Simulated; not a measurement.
Al18CuP18 (cell charge +1, with a compensating background) (cell with a defect)

```
Al P Cu
1.0
     5.83143   -3.36678    6.38084
     0.00000    6.73356    6.38084
    -5.83143   -3.36678    6.38084
Al P Cu
18 18 1
Direct
  0.22159 0.22242 0.55545
  0.88875 0.55758 0.55771
  0.55450 0.22243 0.22255
  0.88679 0.22454 0.88773
  0.22159 0.55533 0.22255
  0.55675 0.88958 0.55771
  0.88677 0.88762 0.22467
  0.55675 0.55758 0.88970
  0.22371 0.88761 0.88774
  0.61176 0.27938 0.61270
  0.27855 0.61258 0.61272
  0.93603 0.28635 0.28649
  0.28552 0.28636 0.93698
  0.61174 0.61259 0.27951
  0.94425 0.94507 0.61983
  0.28552 0.93685 0.28648
  0.94423 0.61970 0.94522
  0.61886 0.94509 0.94521
  0.34805 0.34887 0.67650
  0.01490 0.68170 0.68185
  0.67555 0.34888 0.34899
  0.01169 0.35226 0.01264
  0.34803 0.67638 0.34901
  0.68088 0.01573 0.68183
  0.01168 0.01252 0.35239
  0.68087 0.68172 0.01586
  0.35142 0.01252 0.01264
  0.73562 0.40521 0.73657
  0.40438 0.73645 0.73658
  0.06904 0.40507 0.40520
  0.40424 0.40507 0.07000
  0.73562 0.73645 0.40534
  0.07058 0.07140 0.73855
  0.40424 0.06987 0.40520
  0.07057 0.73842 0.07154
  0.73759 0.07142 0.07153
  0.11912 0.11994 0.12008
```

The program warned that a starting moment wasn't kept; spin-polarised, but the moments vanished.

Method: DFT PBE, scalar-relativistic, plane waves, PAW.

In a PAW calculation such maps are meaningful between the atoms, not at the nuclei.

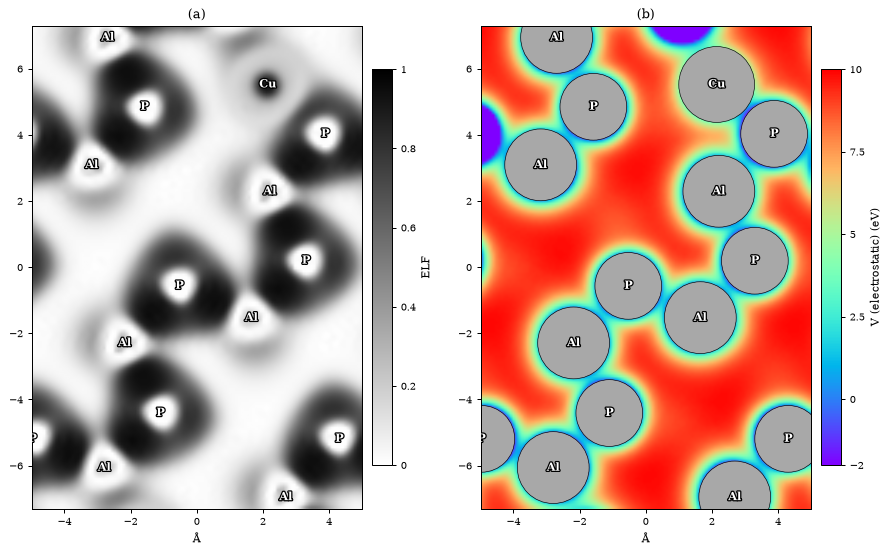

Figure 1. (a) ELF; (b) electrostatic potential (local pseudopotential plus Hartree) felt by an electron on the (11̄0) plane of the calculation cell. Grey discs cover the atomic cores in the potential map.

Question: Describe what can be read from this map.

Answer: The plane passes through Al, P and Cu nuclei. Cu–P (2.29 Å): the ELF peaks at about 0.75 in the valence shell of P, 0.8 Å from its nucleus, and is about 0.45 at the midpoint. Al–P (2.37 Å): the ELF peaks at about 0.95 between the atoms: a shared electron pair. Al–P (2.39 Å): the ELF peaks at about 0.95 between the atoms, as expected for a shared electron pair. The features right at Cu lie inside the PAW spheres, where the map follows smoothed inner orbitals and isn't to be read closely. Outside the cores the potential energy rises away from the atoms and is highest about 2.3 Å from the nearest atoms; its zero is arbitrary.

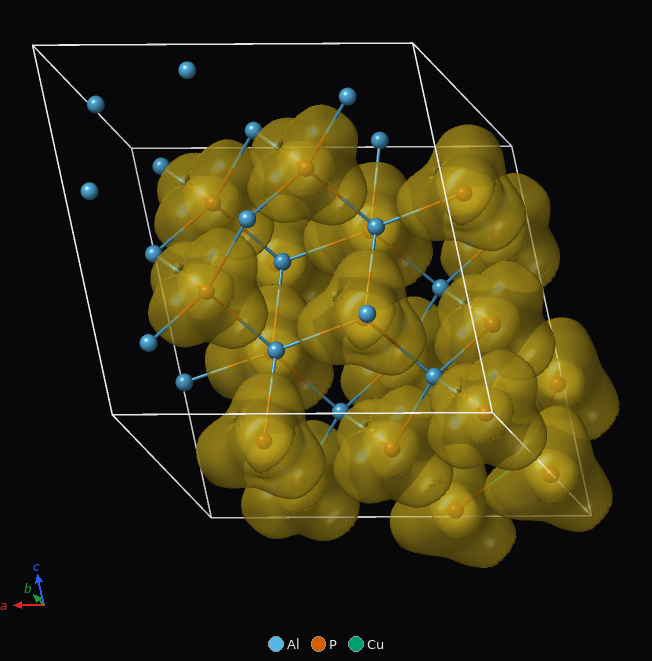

Figure 2. Isosurface of the electron localisation function at 0.7 (yellow), seen at an oblique angle. Only the valence region is drawn (cores and ρ < 0.01 e/Å³ removed). Sticks mark near contacts.

Question: Identify the bonds, lone pairs and shells in this picture.

Answer: The ELF exceeds this value in 18 regions on P in which the atom's valence shell and bonds are merged, counted in one cell of 37 atoms. Any copies at cell faces, edges or corners count once. Along the contacts the grid gives the following. Al–P (2.34 Å): the ELF peaks at about 0.95 between the atoms, as expected for a covalent bond.

Question: Metal or insulator at this level of theory?

Answer: It is gapped, with a Kohn–Sham gap of 1.7 eV on the k-point mesh, an upper bound to the gap of this method.

Time and hardware: the PBE relaxation behind this (37 atoms in its input) needed 4.5 min of wall time on 4 threads of Arm Neoverse V2, with a peak memory of 2.2 GiB. Command: `dft run input.yaml --threads 4 --pin off --max-ram 10240MiB --backend cpu --events-out ev --progress --plain --runs-dir out`. The host was shared, so the time is rough. The program was a development build.
